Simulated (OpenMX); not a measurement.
# TaRu (P4/mmm) in OpenMX: reference runs

Reference runs on TaRu: the cell as given and a disturbed copy.

All numbers are computed with OpenMX 3.8.5; they aren't measurements. Logs are shortened: lines on timing, memory, paths and dates and some standing lists are left out, and cuts for length are marked.

### Step 1. The structure

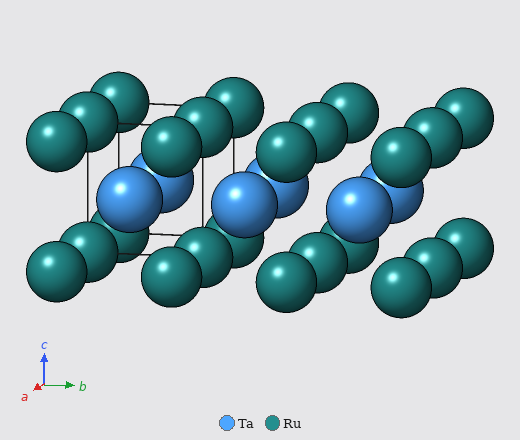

The structure, seen slightly off an axis (tantalum blue, ruthenium teal).

### Step 2. Single point, PBE

Input file TaRu.dat:

```
System.CurrrentDirectory             ./
System.Name                          TaRu
DATA.PATH                            ./DFT_DATA13
level.of.stdout                      1
level.of.fileout                     0
Species.Number                       2
<Definition.of.Atomic.Species
  Ta  Ta7.0-s3p2d2f1         Ta_PBE13
  Ru  Ru7.0-s3p2d2           Ru_PBE13
Definition.of.Atomic.Species>

Atoms.Number                         2
Atoms.SpeciesAndCoordinates.Unit     FRAC
<Atoms.SpeciesAndCoordinates
    1  Ta    0.5000000000    0.5000000000    0.5000000000   6.500  6.500
    2  Ru    0.0000000000    0.0000000000    0.0000000000   7.000  7.000
Atoms.SpeciesAndCoordinates>

Atoms.UnitVectors.Unit               Ang
<Atoms.UnitVectors
     3.0530000000    0.0000000000    0.0000000000
     0.0000000000    3.0530000000    0.0000000000
     0.0000000000    0.0000000000    3.3890000000
Atoms.UnitVectors>

scf.XcType                           GGA-PBE
scf.SpinPolarization                 off
scf.ElectronicTemperature            580.226
scf.energycutoff                     400.0
scf.maxIter                          100
scf.EigenvalueSolver                 band
scf.Kgrid                            9 9 9
scf.Mixing.Type                      rmm-diisk
scf.Init.Mixing.Weight               0.05
scf.Min.Mixing.Weight                0.001
scf.Max.Mixing.Weight                0.3
scf.Mixing.History                   25
scf.Mixing.StartPulay                8
scf.criterion                        1.0e-8
scf.stress.tensor                    on
MD.Type                              nomd
```

Potentials or basis: OpenMX 2013 PBE set, Ta7.0-s3p2d2f1, Ru7.0-s3p2d2, grid cutoff 400 Ry.

The run is started by

```bash
> openmx TaRu.dat -nt 1 > TaRu.std
```

TaRu.out:

```text
Required cutoff energy (Ryd) for 3D-grids = 400.0000
      Used cutoff energy (Ryd) for 3D-grids = 384.2850, 384.2850, 385.0161
  Num. of grids of a-, b-, and c-axes = 36, 36, 40

  Num.Grid1.    36
  Num.Grid2.    36
  Num.Grid3.    40

  Cell_Volume =    213.167840088229 (Bohr^3)
  GridVol     =      0.004112033952 (Bohr^3)
  Cell vectors (bohr) of the grid cell (gtv)
    gtv_a =  0.160259262309,  0.000000000000,  0.000000000000
    gtv_b =  0.000000000000,  0.160259262309,  0.000000000000
    gtv_c =  0.000000000000,  0.000000000000,  0.160107034382
    |gtv_a| =  0.160259262309
    |gtv_b| =  0.160259262309
    |gtv_c| =  0.160107034382

***********************************************************

***********************************************************
                  SCF history at MD= 1
***********************************************************

   SCF=   1  NormRD=  1.000000000000  Uele= -28.303227334683
   SCF=   2  NormRD=  1.439327671425  Uele= -28.407292942352
   SCF=   3  NormRD=  1.368854718951  Uele= -28.432646571436
   SCF=   4  NormRD=  0.834860765230  Uele= -28.687925639495
   SCF=   5  NormRD=  0.564176903081  Uele= -28.883750208726
   SCF=   6  NormRD=  0.359119968795  Uele= -29.022853509182
   SCF=   7  NormRD=  0.238998565739  Uele= -29.096245269437
   SCF=   8  NormRD=  0.157539709507  Uele= -29.141846967994
   SCF=   9  NormRD=  0.111846384115  Uele= -29.186956807878
   SCF=  10  NormRD=  0.030194057197  Uele= -29.204578749232
   SCF=  11  NormRD=  0.000551344049  Uele= -29.197391367772
   SCF=  12  NormRD=  0.000192532310  Uele= -29.197567072402
   SCF=  13  NormRD=  0.000023432390  Uele= -29.197528354010
   SCF=  14  NormRD=  0.000002567034  Uele= -29.197516883734
   SCF=  15  NormRD=  0.000000189859  Uele= -29.197517706757
   SCF=  16  NormRD=  0.000000017250  Uele= -29.197517676245
   SCF=  17  NormRD=  0.000000002591  Uele= -29.197517671201

***********************************************************
        Total energy (Hartree) at MD = 1
***********************************************************

  Uele.        -29.197517671201

  Ukin.         47.510688384416
  UH0.       -2057.750965920200
  UH1.           0.022200912611
  Una.         -54.680960746531
  Unl.           0.848923014351
  Uxc0.        -15.419097325873
  Uxc1.        -15.419097325873
  Ucore.      1955.068471786548
  Uhub.          0.000000000000
  Ucs.           0.000000000000
  Uzs.           0.000000000000
  Uzo.           0.000000000000
  Uef.           0.000000000000
  UvdW           0.000000000000
  Utot.       -139.819837220551

  Note:
[... 19 lines left out ...]
  (see also PRB 72, 045121(2005) for the energy contributions)

  Chemical potential (Hartree)      -0.194156888279

***********************************************************
           Eigenvalues (Hartree) of SCF KS-eq.
***********************************************************

   Chemical Potential (Hatree) =  -0.19415688827941
   Number of States            =  26.99999999999994
   Eigenvalues
              Up-spin           Down-spin

   kloop=0
   k1=  -0.44444 k2=  -0.44445 k3=  -0.44444

    1   -2.69776406227954  -2.69776406227954
    2   -1.77705467540487  -1.77705467540487
    3   -1.77700319924571  -1.77700319924571
    4   -1.77052000839898  -1.77052000839898
    5   -1.50768643289007  -1.50768643289007
    6   -1.50757627260088  -1.50757627260088
[... 13 lines left out ...]
   20    0.16120204848813   0.16120204848813
   21    0.16959659494773   0.16959659494773
   [... 24 higher levels ...]

   kloop=1
   k1=  -0.44444 k2=  -0.44445 k3=  -0.33333

    1   -2.69776221276989  -2.69776221276989
    2   -1.77739444718716  -1.77739444718716
    3   -1.77736268182318  -1.77736268182318
    4   -1.77035123608006  -1.77035123608006
    5   -1.50748114312737  -1.50748114312737
    6   -1.50744318133777  -1.50744318133777
[... 13 lines left out ...]
   20    0.12420347308826   0.12420347308826
   21    0.19179948855462   0.19179948855462
   [... 24 higher levels ...]

   [... 362 further k-points ...]

   kloop=364
   k1=   0.00000 k2=  -0.00000 k3=   0.00000

    1   -2.69903280698281  -2.69903280698281
    2   -1.77282339916926  -1.77282339916926
    3   -1.77282328601975  -1.77282328601975
    4   -1.77190870143680  -1.77190870143680
    5   -1.49915664255427  -1.49915664255427
    6   -1.49406511517150  -1.49406511517150
[... 13 lines left out ...]
   20    0.14878753440364   0.14878753440364
   21    0.14878754144837   0.14878754144837
   [... 24 higher levels ...]

***********************************************************
                   Mulliken populations
***********************************************************

  Total spin moment (muB)   0.000000000

                    Up spin      Down spin     Sum           Diff
      1   Ta      6.443059175  6.443059175  12.886118351   0.000000000
      2   Ru      7.056940825  7.056940825  14.113881649   0.000000000

 Sum of MulP: up   =    13.50000 down          =    13.50000
              total=    27.00000 ideal(neutral)=    27.00000

  Decomposed Mulliken populations

    1   Ta          Up spin      Down spin     Sum           Diff
            multiple
  s           0    1.002927806  1.002927806   2.005855612   0.000000000
   sum over m      1.002927806  1.002927806   2.005855612   0.000000000
  s           1    0.389226866  0.389226866   0.778453731   0.000000000
   sum over m      0.389226866  0.389226866   0.778453731   0.000000000
  s           2   -0.013704063 -0.013704063  -0.027408126   0.000000000
   sum over m     -0.013704063 -0.013704063  -0.027408126   0.000000000
   sum over m+mul  1.378450608  1.378450608   2.756901217   0.000000000
  px          0    0.997880519  0.997880519   1.995761038   0.000000000
  py          0    0.997880513  0.997880513   1.995761027   0.000000000
  pz          0    0.998312813  0.998312813   1.996625626   0.000000000
   sum over m      2.994073845  2.994073845   5.988147690   0.000000000
  px          1    0.118522120  0.118522120   0.237044240   0.000000000
  py          1    0.118522698  0.118522698   0.237045395   0.000000000
  pz          1    0.117525279  0.117525279   0.235050558   0.000000000
   sum over m      0.354570096  0.354570096   0.709140192   0.000000000
   sum over m+mul  3.348643941  3.348643941   6.697287882   0.000000000
  d3z^2-r^2   0    0.281640435  0.281640435   0.563280870   0.000000000
  dx^2-y^2    0    0.330874358  0.330874358   0.661748717   0.000000000
  dxy         0    0.313481281  0.313481281   0.626962562   0.000000000
  dxz         0    0.354562013  0.354562013   0.709124026   0.000000000
  dyz         0    0.354562883  0.354562883   0.709125766   0.000000000
   sum over m      1.635120970  1.635120970   3.270241940   0.000000000
  d3z^2-r^2   1   -0.017699190 -0.017699190  -0.035398381   0.000000000
  dx^2-y^2    1   -0.019217861 -0.019217861  -0.038435721   0.000000000
  dxy         1   -0.017667300 -0.017667300  -0.035334600   0.000000000
  dxz         1   -0.018344486 -0.018344486  -0.036688972   0.000000000
  dyz         1   -0.018344642 -0.018344642  -0.036689284   0.000000000
   sum over m     -0.091273479 -0.091273479  -0.182546958   0.000000000
   sum over m+mul  1.543847491  1.543847491   3.087694982   0.000000000
  f5z^2-3r^2  0    0.021723137  0.021723137   0.043446273   0.000000000
  f5xz^2-xr^2 0    0.025583928  0.025583928   0.051167856   0.000000000
  f5yz^2-yr^2 0    0.025584008  0.025584008   0.051168015   0.000000000
  fzx^2-zy^2  0    0.039185291  0.039185291   0.078370582   0.000000000
  fxyz        0    0.011473892  0.011473892   0.022947784   0.000000000
  fx^3-3*xy^2 0    0.024283412  0.024283412   0.048566823   0.000000000
  f3yx^2-y^3  0    0.024283468  0.024283468   0.048566936   0.000000000
   sum over m      0.172117135  0.172117135   0.344234270   0.000000000
   sum over m+mul  0.172117135  0.172117135   0.344234270   0.000000000

    2   Ru          Up spin      Down spin     Sum           Diff
            multiple
  s           0    0.282898062  0.282898062   0.565796124   0.000000000
   sum over m      0.282898062  0.282898062   0.565796124   0.000000000
  s           1    0.007132238  0.007132238   0.014264475   0.000000000
   sum over m      0.007132238  0.007132238   0.014264475   0.000000000
  s           2    0.001678064  0.001678064   0.003356129   0.000000000
   sum over m      0.001678064  0.001678064   0.003356129   0.000000000
   sum over m+mul  0.291708364  0.291708364   0.583416729   0.000000000
  px          0    0.994852857  0.994852857   1.989705714   0.000000000
  py          0    0.994852866  0.994852866   1.989705732   0.000000000
  pz          0    0.993892554  0.993892554   1.987785108   0.000000000
   sum over m      2.983598277  2.983598277   5.967196553   0.000000000
  px          1    0.111863574  0.111863574   0.223727147   0.000000000
  py          1    0.111864207  0.111864207   0.223728414   0.000000000
  pz          1    0.100289001  0.100289001   0.200578003   0.000000000
   sum over m      0.324016782  0.324016782   0.648033564   0.000000000
   sum over m+mul  3.307615059  3.307615059   6.615230118   0.000000000
  d3z^2-r^2   0    0.639794421  0.639794421   1.279588842   0.000000000
  dx^2-y^2    0    0.592768240  0.592768240   1.185536480   0.000000000
  dxy         0    0.772197330  0.772197330   1.544394661   0.000000000
  dxz         0    0.743451039  0.743451039   1.486902078   0.000000000
  dyz         0    0.743451241  0.743451241   1.486902481   0.000000000
   sum over m      3.491662271  3.491662271   6.983324542   0.000000000
  d3z^2-r^2   1   -0.006946501 -0.006946501  -0.013893002   0.000000000
  dx^2-y^2    1   -0.017145594 -0.017145594  -0.034291187   0.000000000
  dxy         1   -0.002594166 -0.002594166  -0.005188332   0.000000000
  dxz         1   -0.003679280 -0.003679280  -0.007358561   0.000000000
  dyz         1   -0.003679329 -0.003679329  -0.007358657   0.000000000
   sum over m     -0.034044869 -0.034044869  -0.068089739   0.000000000
   sum over m+mul  3.457617402  3.457617402   6.915234803   0.000000000

***********************************************************
       xyz-coordinates (Ang) and forces (Hartree/Bohr)
***********************************************************

<coordinates.forces
  2
    1    Ta     1.52650   1.52650   1.69450  -0.000000000142  0.000000000000 -0.000000000000
    2    Ru     0.00000   0.00000   0.00000   0.000000000142  0.000000000000  0.000000000000
coordinates.forces>

***********************************************************
       Fractional coordinates of the final structure
***********************************************************

     1     Ta     0.50000000000000   0.50000000000000   0.50000000000000
     2     Ru     0.00000000000000   0.00000000000000   0.00000000000000
```

Run time: 11 min. Hardware: 1 thread of Intel Xeon at 2.50GHz (Skylake/Cascade Lake), shared host; peak memory 0.81 GiB.

What came out:

```
Free energy            : -3804.7058 eV
Pressure               : 3.5 GPa
Band gap on the k mesh : none (metal or under the smearing width)
Mulliken charges       : Ta +0.11; Ru -0.11 e
```

Levels at points of the mesh, in eV from the Fermi level:
```
           k point  band 10  band 11  band 12  band 13  band 14  band 15  band 16  band 17
(0.00, 0.00, 0.00)    -5.69    -2.41    -2.41    -1.59     0.44     1.79     4.31     4.42
```

Caveat: Mulliken charges move with the basis; the basis of atomic orbitals isn't converged, which shifts pressures, moduli and gaps. The run has no spin-orbit coupling, so splittings on Ta are missing.

### Step 3. Single point, PBE (atoms moved at random, drawn with an rms of 0.05 Å)

Edit TaRu.dat of step 2 so:

```diff
@@ -4,3 +4,3 @@
 level.of.stdout                      1
-level.of.fileout                     0
+level.of.fileout                     1
 Species.Number                       2
@@ -14,4 +14,4 @@
 <Atoms.SpeciesAndCoordinates
-    1  Ta    0.5000000000    0.5000000000    0.5000000000   6.500  6.500
-    2  Ru    0.0000000000    0.0000000000    0.0000000000   7.000  7.000
+    1  Ta    0.5018360000    0.5088510000    0.4846810000   6.500  6.500
+    2  Ru    0.0010170000   -0.0066490000   -0.0035920000   7.000  7.000
 Atoms.SpeciesAndCoordinates>
```

Potentials or basis: OpenMX 2013 PBE set, Ta7.0-s3p2d2f1, Ru7.0-s3p2d2, grid cutoff 400 Ry.

The run is started by

```bash
> openmx TaRu.dat -nt 1 > TaRu.std
```

Wall time 9.8 min (1 thread of Intel Xeon at 2.50GHz (Skylake/Cascade Lake), shared host); peak memory 0.82 GiB.

It converged, with:

```
Free energy            : -3804.6926 eV
Pressure               : 3.8 GPa
Largest force          : 0.416 eV/Å
Band gap on the k mesh : none (metal or under the smearing width)
Mulliken charges       : Ta +0.11; Ru -0.11 e
```

Forces on the atoms (eV/Å):
```
Ta  -0.017 -0.297  0.290
Ru   0.015  0.298 -0.285
```

Levels at points of the mesh, in eV from the Fermi level:
```tsv
k point	band 9	band 10	band 11	band 12	band 13	band 14	band 15	band 16	band 17	band 18
(0.00, 0.00, 0.00)	-5.89	-5.70	-2.42	-2.41	-1.59	0.43	1.77	4.31	4.39	4.42
```

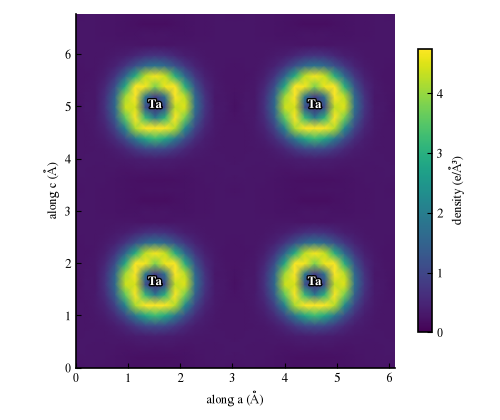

Electron density as the program wrote it (valence pseudo-density) in the ac plane at y = 0.509 (fractional), which holds Ta.

Caveat: Mulliken charges move with the basis; the basis of atomic orbitals isn't converged, which shifts pressures, moduli and gaps.
